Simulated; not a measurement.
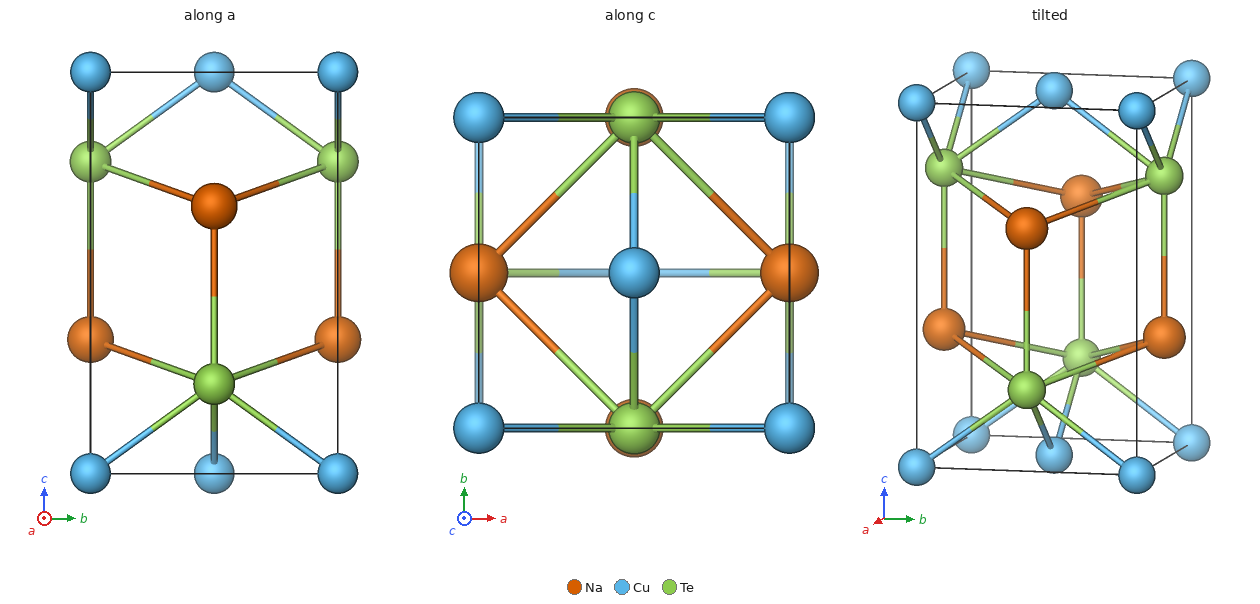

Shown here is a ball-and-stick view of the crystal, taken along the a axis, along the c axis and slightly off an axis. The lines enclose the conventional unit cell; boundary atoms appear with their images.

Lattice parameters: a = 4.490 Å, b = 4.490 Å, c = 7.288 Å, α = 90.00°, β = 90.00°, γ = 90.00°.

Pairs joined by sticks: Cu–Te up to 3.49 Å, Na–Te up to 3.95 Å (cut-off distances).

Question: What ratio of elements does the structure have?

Answer: NaCuTe. The cell holds 2 Na, 2 Cu, 2 Te, counting shared atoms by their share.

Question: Which space group describes the structure?

Answer: P4/nmm (No. 129), with Na on 2c, Cu on 2a and Te on 2c.

Question: Structure type?

Answer: PbFCl type.

Question: Describe the bonded network.

Answer: With all bonds counted the structure is a three-dimensional framework. Leaving out the bonds to Na, what remains is CuTe layers parallel to (001).

The structure was taken from a structure as deposited in the Crystallography Open Database. The cell was then strained or its atoms displaced on purpose. It went into a calculation with the program.

At this level of theory the cell isn't at rest (stretched, at -6 GPa and force components up to 0.8 eV/Å), so its distances can differ from those at equilibrium, the more so the softer the solid.

Cost: the LDA single point behind this (6 atoms in its input) needed 13 s of wall time on one thread (processor not recorded). The program was a development build.
